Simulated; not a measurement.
Given this structure:

```
Ba Ti O
1.0
     3.99410    0.00000    0.00000
     0.00000    3.99410    0.00000
     0.00000    0.00000    4.23334
Ba Ti O
1 1 3
Cartesian
  1.9970 1.9970 2.1167
  0.0000 0.0000 0.0000
  0.0000 0.0000 2.1167
  1.9970 0.0000 0.0000
  0.0000 1.9970 0.0000
```

Question: What does this file describe?

Answer: It has the composition BaTiO$_{3}$. Space group P4/mmm (No. 123), lattice primitive tetragonal. In the cell are 1 Ba, 1 Ti, 3 O, which makes 1 formula unit. The polyhedra are TiO6 octahedra; they share corners. Each Ba has twelve O in a cuboctahedral arrangement at 2.82 to 2.91 Å. Ti is coordinated by six O in an octahedral arrangement at 2.00 to 2.12 Å. The coordination shell of O holds four Ba and two Ti in a distorted octahedral arrangement (2.82 to 2.91 Å to Ba, 2.00 to 2.12 Å to Ti). The bonds build a three-dimensional framework.

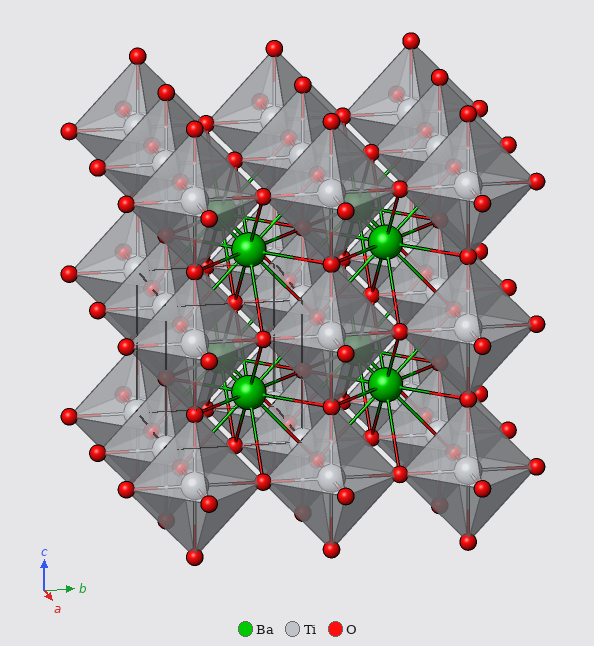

The structure above is drawn in polyhedral style and viewed slightly off an axis. A block of 2×2×2 cells is shown, with one conventional unit cell in solid outline. A few atoms beyond the faces are included. Colours: barium green, titanium light grey, oxygen red.

The initial geometry was a structure as deposited in the Crystallography Open Database. The cell was then strained or its atoms displaced on purpose. A calculation with the program used it as input.

At this level of theory the cell isn't at rest (stretched, at -9 GPa), so its distances can differ from those at equilibrium, the more so the softer the solid.

Timing: the r2SCAN single point behind this (5 atoms in its input) needed 2.6 s of wall time on 4 threads of Intel Xeon Platinum 8488C (Sapphire Rapids), with a peak memory of 0.61 GiB. The command was `dft run input.yaml --threads 4 --pin off --max-ram 5529MiB --backend cpu --events-out ev --progress --plain --runs-dir out`. The host was shared, and the program was a development build.
